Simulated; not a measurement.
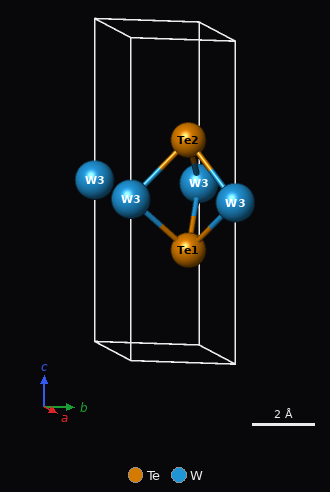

**Figure 1.** The structure (ball-and-stick view of the cell of the calculation, with the vacuum cut short, seen slightly off an axis; atoms are numbered from 1 in the order of the input). An atom can appear more than once, as a periodic image. Near neighbours in the periodic cell (some may lie outside the picture): Te has 3 W at 2.68 Å; W has 6 Te at 2.68 Å.

## Mending a single-point calculation on WTe2

System: WTe2 (3 atoms in the cell).
Method of run A: DFT, LDA, dispersion d3bj, plane waves, PAW, PAW set soft_1, no spin polarisation.

The structure derives from a Materials Project entry. Some settings of this run were made unusual or wrong on purpose. Text and figures count atoms from 1; the logs count them from 0 in places.

## Input, run A
```yaml
crystal:
  lattice:
    - [-1.7127328873, -2.9665403805, 0.0]
    - [1.7127328872, -2.9665403805, 0.0]
    - [0.0, 0.0, 19.2736120423]
  atoms:
    - { symbol: Te, position: [0.6666666667, 0.6666666667, 0.3541079879] }
    - { symbol: Te, position: [0.6666666667, 0.6666666667, 0.542123191] }
    - { symbol: W, position: [0.0, 0.0, 0.4481155894] }
basis:
  ecutwfc: 420
kpoints:
  mp_grid: { grid: [1, 1, 1] }
hamiltonian:
  xc: lda
  pseudopotentials: { kind: paw, paw: { folder: soft_1 } }
  dispersion: d3bj
scf:
  occupations: { method: gaussian, width: 0.05 }
  max_iter: 60
output:
  forces: true
  eigenvalues: true
  stress: true
```

Launched with:
```bash
dft run input.yaml --threads 2 --pin off --max-ram 4096MiB --backend cpu --events-out ev --progress --plain --runs-dir out
```

Hardware: 2 threads of Arm Neoverse N1, 98 GiB of memory available, shared host.

## Output, shortened to warnings, some set-up lines, iterations and results (run A)
```
Warning: [file] the record states the generating functional pbe (its physics header spells it `PBE`), which answers neither for hamiltonian.xc's functional nor for the lda family's — results may be inconsistent (PPs are generated against a specific XC)
Warning: [file] the record states the generating functional pbe (its physics header spells it `PBE`), which answers neither for hamiltonian.xc's functional nor for the lda family's — results may be inconsistent (PPs are generated against a specific XC)
Warning: the engine holds no damping parameters fitted to this dispersion correction and functional, so the run takes those fitted to pbe (hamiltonian.dispersion, under Limitations)
Basis set: ecut = 420 eV, 3857 PW (Γ)
Symmetry: 12 space group operations
k-points: 1
Initial density: superposition of atomic densities (neutral atoms: chi_scale 0, normalization atom)
[...]
SCF iter   1: F=—  HF=-23783.561074 eV  |F-HF|=—  |Δ(HF+E_count)|=         —  Δρ=7.75e-2  dr2=4.68e1  ethr=3.10e-3  ⟨swp⟩=8.0  Hψ=137  notcnv=0
SCF iter   2: F=—  HF=-23785.716917 eV  |F-HF|=—  |Δ(HF+E_count)|=    2.16e0  Δρ=9.72e-2  dr2=8.51e1  ethr=3.10e-3  ⟨swp⟩=4.0  Hψ=77  notcnv=0  defer=1
SCF iter   3: F=—  HF=-23777.427435 eV  |F-HF|=—  |Δ(HF+E_count)|=    8.29e0  Δρ=2.95e-2  dr2=2.63e0  ethr=3.10e-3  ⟨swp⟩=6.0  Hψ=82  notcnv=0  defer=1
SCF iter   4: F=—  HF=-23777.070681 eV  |F-HF|=—  |Δ(HF+E_count)|=   3.57e-1  Δρ=9.20e-3  dr2=3.78e-1  ethr=3.10e-3  ⟨swp⟩=3.0  Hψ=56  notcnv=0  defer=1
SCF iter   5: F=—  HF=-23777.035217 eV  |F-HF|=—  |Δ(HF+E_count)|=   3.55e-2  Δρ=5.79e-3  dr2=3.65e-1  ethr=8.22e-4  ⟨swp⟩=3.0  Hψ=34  notcnv=0  defer=1
SCF iter   6: F=—  HF=-23776.972824 eV  |F-HF|=—  |Δ(HF+E_count)|=   6.24e-2  Δρ=3.26e-3  dr2=4.68e-2  ethr=7.94e-4  ⟨swp⟩=2.0  Hψ=38  notcnv=0  defer=1
SCF iter   7: F=—  HF=-23776.968028 eV  |F-HF|=—  |Δ(HF+E_count)|=   4.80e-3  Δρ=1.80e-3  dr2=4.43e-2  ethr=1.02e-4  ⟨swp⟩=2.0  Hψ=46  notcnv=0  defer=1
SCF iter   8: F=—  HF=-23776.962361 eV  |F-HF|=—  |Δ(HF+E_count)|=   5.67e-3  Δρ=8.92e-4  dr2=3.34e-3  ethr=9.63e-5  ⟨swp⟩=2.0  Hψ=38  notcnv=0  defer=1
SCF iter   9: F=—  HF=-23776.961800 eV  |F-HF|=—  |Δ(HF+E_count)|=   5.61e-4  Δρ=3.84e-4  dr2=1.04e-3  ethr=7.27e-6  ⟨swp⟩=2.0  Hψ=36  notcnv=0  defer=1
SCF iter  10: F=—  HF=-23776.961549 eV  |F-HF|=—  |Δ(HF+E_count)|=   2.51e-4  Δρ=7.07e-5  dr2=1.73e-5  ethr=2.27e-6  ⟨swp⟩=2.0  Hψ=34  notcnv=0  defer=1
SCF iter  11: F=—  HF=-23776.961546 eV  |F-HF|=—  |Δ(HF+E_count)|=   3.01e-6  Δρ=8.29e-6  dr2=2.32e-7  ethr=3.77e-8  ⟨swp⟩=4.0  Hψ=58  notcnv=0  defer=1
SCF iter  12: F=-23776.961546 eV  HF=-23776.961546 eV  |F-HF|=4.80e-10  |Δ(HF+E_count)|=   6.03e-8  Δρ=1.43e-6  dr2=3.23e-9  ethr=2.17e-10  ⟨swp⟩=16.0  Hψ=163  notcnv=0
SCF 1 converged in 12 iterations: F = -23776.961546 eV  dr2 = 3.23e-9
SCF converged after 12 iterations
Free energy (F): -23776.961546 eV
Harris-Foulkes:  -23776.961546 eV  (|F-HF|=4.80e-10)
Internal energy: -23776.961546 eV  (E = F + TS)
E sigma→0 (E₀):  -23776.961546 eV
Fermi energy:    2.763465 eV
--- Per-component energies (eV) ---
  E_band       = -1129.867760
  E_kinetic    = 787.528295
  E_local      = -34245.292646  (includes V_loc(G=0)·N_el)
  E_nonlocal   = 132.821173
  E_hartree    = 16808.674227
  E_xc         = -508.413223
  E_vxc        = -435.622796  (∫ρ·V_xc dr)
  E_paw        = -17375.904919  (= ΣΔE_a)
  E_vpaw       = -986.649489  (= ΣTr[D̂ρ^β])
  E_aug_tail   = 0.000301  (compensation charges beyond the density's cutoff)
  E_ewald      = 10623.216294
  E_disp       = -1.231582  (pairwise vdW)
  E_core_change = 1.640534  (= ΣΔE_core)
  E_smearing   = -0.000000  (= −TS)
  E_closure    = -0.000000  (closes the sum)
  Σ components = -23776.961546   (vs F -23776.961546, Δ=0.00e0)
--- Forces (eV/Å), atoms counted from 1 ---
  atom   1  Te    -0.00000000    -0.00000000     2.84023875
  atom   2  Te     0.00000000     0.00000000    -2.84023875
  atom   3  W      0.00000000     0.00000000    -0.00000000
  max |Σ_I F_I| component: 3.61e-22 eV/Å
--- Stress (GPa, compression-positive) ---
        8.591355      -0.000000      -0.000000
       -0.000000       8.591355       0.000000
       -0.000000       0.000000      -8.433177
  P = ⅓ Tr σ = 2.9165 GPa (29.165 kbar)
```

Diagnose this run and give a change of the input that cures it.

The input was spoiled on purpose: one k-point for a small cell (`kpoints.mp_grid.grid`). One point cannot sample the zone of a small cell. The program still converged, but the numbers can't be taken as results for the intended system. Notes on the run: the PAW datasets were made with another functional; the dispersion correction has no parameters fitted for this combination and takes those fitted for PBE. So coarse a mesh can miss the band edges, so the true gap of this method can be much smaller, or zero.

A run of the same system that converges differs from this input as follows (lines with − go, lines with + come):
```diff
-  mp_grid: { grid: [1, 1, 1] }
+  mp_grid: { grid: [9, 9, 2] }
-  max_iter: 60
```

## Output, shortened to warnings, some set-up lines, iterations and results (run B)
```
Warning: [file] the record states the generating functional pbe (its physics header spells it `PBE`), which answers neither for hamiltonian.xc's functional nor for the lda family's — results may be inconsistent (PPs are generated against a specific XC)
Warning: [file] the record states the generating functional pbe (its physics header spells it `PBE`), which answers neither for hamiltonian.xc's functional nor for the lda family's — results may be inconsistent (PPs are generated against a specific XC)
Warning: the engine holds no damping parameters fitted to this dispersion correction and functional, so the run takes those fitted to pbe (hamiltonian.dispersion, under Limitations)
Basis set: ecut = 420 eV, 3857 PW (Γ)
Symmetry: 12 space group operations
k-points: 24 of 162 (time reversal used)
Initial density: superposition of atomic densities (neutral atoms: chi_scale 0, normalization atom)
[...]
SCF iter   1: F=—  HF=-23787.200776 eV  |F-HF|=—  |Δ(HF+E_count)|=         —  Δρ=1.95e-2  dr2=3.55e0  ethr=3.10e-3  ⟨swp⟩=11.0  Hψ=3811  notcnv=0
SCF iter   2: F=—  HF=-23786.808114 eV  |F-HF|=—  |Δ(HF+E_count)|=   3.93e-1  Δρ=1.74e-2  dr2=1.39e0  ethr=3.10e-3  ⟨swp⟩=3.0  Hψ=1196  notcnv=0  defer=24
SCF iter   3: F=—  HF=-23786.614901 eV  |F-HF|=—  |Δ(HF+E_count)|=   1.93e-1  Δρ=6.39e-3  dr2=1.48e-1  ethr=3.01e-3  ⟨swp⟩=2.8  Hψ=927  notcnv=0  defer=24
SCF iter   4: F=—  HF=-23786.579847 eV  |F-HF|=—  |Δ(HF+E_count)|=   3.51e-2  Δρ=1.60e-3  dr2=5.32e-3  ethr=3.21e-4  ⟨swp⟩=2.1  Hψ=1086  notcnv=0
SCF iter   5: F=—  HF=-23786.578813 eV  |F-HF|=—  |Δ(HF+E_count)|=   1.03e-3  Δρ=3.71e-4  dr2=3.81e-4  ethr=1.16e-5  ⟨swp⟩=2.0  Hψ=857  notcnv=0
SCF iter   6: F=—  HF=-23786.578849 eV  |F-HF|=—  |Δ(HF+E_count)|=   3.59e-5  Δρ=9.07e-5  dr2=2.54e-5  ethr=8.28e-7  ⟨swp⟩=2.0  Hψ=856  notcnv=0
SCF iter   7: F=—  HF=-23786.578825 eV  |F-HF|=—  |Δ(HF+E_count)|=   2.41e-5  Δρ=1.76e-5  dr2=2.13e-6  ethr=5.53e-8  ⟨swp⟩=3.2  Hψ=1389  notcnv=0
SCF iter   8: F=—  HF=-23786.578825 eV  |F-HF|=—  |Δ(HF+E_count)|=   2.37e-7  Δρ=6.53e-6  dr2=1.01e-7  ethr=2.17e-10  ⟨swp⟩=6.8  Hψ=3689  notcnv=0
SCF iter   9: F=-23786.578825 eV  HF=-23786.578825 eV  |F-HF|=8.29e-10  |Δ(HF+E_count)|=   2.84e-9  Δρ=1.45e-6  dr2=5.49e-9  ethr=2.17e-10  ⟨swp⟩=5.0  Hψ=2277  notcnv=0
SCF 1 converged in 9 iterations: F = -23786.578825 eV  dr2 = 5.49e-9
SCF converged after 9 iterations
Free energy (F): -23786.578825 eV
Harris-Foulkes:  -23786.578825 eV  (|F-HF|=8.29e-10)
Internal energy: -23786.578825 eV  (E = F + TS)
E sigma→0 (E₀):  -23786.578825 eV
Fermi energy:    2.413785 eV
--- Per-component energies (eV) ---
  E_band       = -1109.559972
  E_kinetic    = 775.086682
  E_local      = -34266.694493  (includes V_loc(G=0)·N_el)
  E_nonlocal   = 125.907363
  E_hartree    = 16831.825710
  E_xc         = -511.400028
  E_vxc        = -438.771282  (∫ρ·V_xc dr)
  E_paw        = -17364.929601  (= ΣΔE_a)
  E_vpaw       = -968.736551  (= ΣTr[D̂ρ^β])
  E_aug_tail   = 0.000298  (compensation charges beyond the density's cutoff)
  E_ewald      = 10623.216294
  E_disp       = -1.231582  (pairwise vdW)
  E_core_change = 1.640534  (= ΣΔE_core)
  E_smearing   = -0.000000  (= −TS)
  E_closure    = -0.000000  (closes the sum)
  Σ components = -23786.578825   (vs F -23786.578825, Δ=0.00e0)
--- Forces (eV/Å), atoms counted from 1 ---
  atom   1  Te    -0.00000000    -0.00000000    -0.00112810
  atom   2  Te     0.00000000    -0.00000000     0.00112810
  atom   3  W      0.00000000     0.00000000    -0.00000000
  max |Σ_I F_I| component: 6.48e-17 eV/Å
--- Stress (GPa, compression-positive) ---
       -0.002010      -0.000000       0.000000
       -0.000000      -0.002010      -0.000000
        0.000000      -0.000000      -0.008883
  P = ⅓ Tr σ = -0.0043 GPa (-0.043 kbar)
```

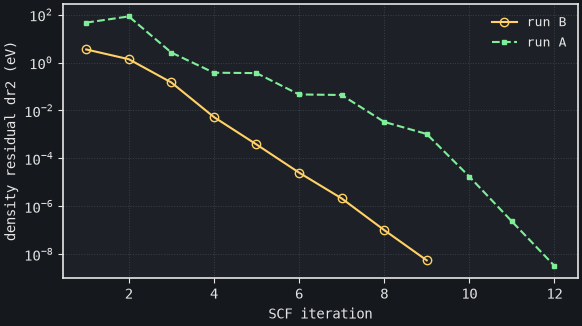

**Figure 2.** Convergence of the two runs: density residual dr2 against the SCF iteration. Run B takes 9 iterations in all, and run A takes 12.

## The two runs side by side

| quantity | run A | run B |
| --- | --- | --- |
| outcome | converged | converged |
| free energy per atom (eV) | −7925.6538 | −7928.8596 |
| gap on the mesh (eV) | 3.24 | 1.40 |
| pressure (GPa) | 2.92 | 0.00 |
| largest force (eV/Å) | 2.840 | 0.001 |
| SCF iterations | 12 | 9 |
| irreducible k-points | 1 | 24 |
| plane waves at Γ | 3857 | 3857 |
| wall time (shared host) | 1.3 s | 10 s |

The free energy of run B is 3205.8 meV per atom lower, which comes mainly from the change of mesh; a solver setting shouldn't move a converged energy. The gap on the mesh goes from 3.24 to 1.40 eV. The pressure goes from 2.92 to 0.00 GPa. The largest force goes from 2.840 to 0.001 eV/Å. The SCF takes 9 iterations against 12. The irreducible k-points go from 1 to 24.

Notes on run B: Notes on the run: the PAW datasets were made with another functional; the dispersion correction has no parameters fitted for this combination and takes those fitted for PBE. Spin–orbit coupling is left out, which matters for W.
